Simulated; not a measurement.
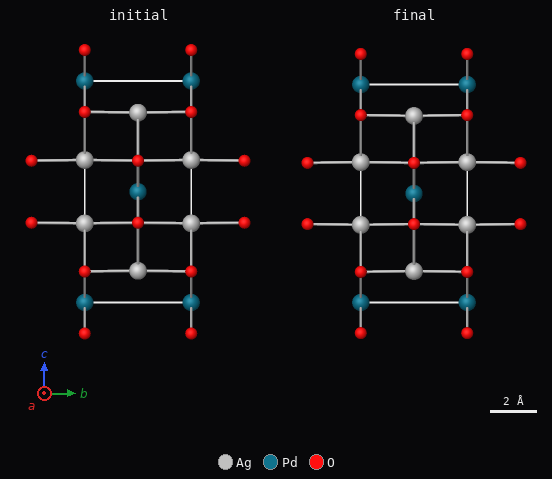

The structure of a crystal of Ag₂PdO₂ (set up in Immm) before (left) and after (right) a relaxation, at one scale.

The picture is a ball-and-stick view of the cell of the calculation, seen along the a axis.

Case: biaxial strain in the a-b plane of +3.0 %; c and atoms relaxed.

Theory: DFT r2SCAN, scalar-relativistic, plane waves, PAW. (plane-wave cutoff 500 eV; k-point mesh 12 × 8 × 4; occupations gaussian; smearing width 0.01 eV; no spin polarisation; cell relaxed at fixed a, b, gamma; force threshold 0.008 eV/Å; at most 40 steps)

**Describe what moved and what it gained.**

The largest moves relative to the cell, 0.009 Å, are those of Ag atoms. Largest moves by element: Ag 0.009 Å, O 0.005 Å. Pd stays in place. Cell: a unchanged at 3.100 Å, b unchanged at 4.691 Å, c 9.758 → 9.601 Å (−1.6 %). Volume −1.6 %. Some distances before and after: Ag–O 2.625 → 2.586 Å, Ag–Ag 2.791 → 2.764 Å, O–Pd 2.066 → 2.055 Å. The space group stays Immm (No. 71). After 3 accepted moves (5 points after the start) the energy has fallen by 1.9 meV per atom. The largest force component goes from 0.15 to 0.00064 eV/Å. Pressure: −5.32 GPa at the start and −3.46 GPa at the end. At 2 points the geometry stayed and the basis and grid were re-selected for the new cell (energy shift of 0.2 meV per atom at most each time). The run took 4.4 min on 1 thread of AMD EPYC 9R45 96-Core Processor (Zen 5) (shared host), peak memory 1.3 GiB.
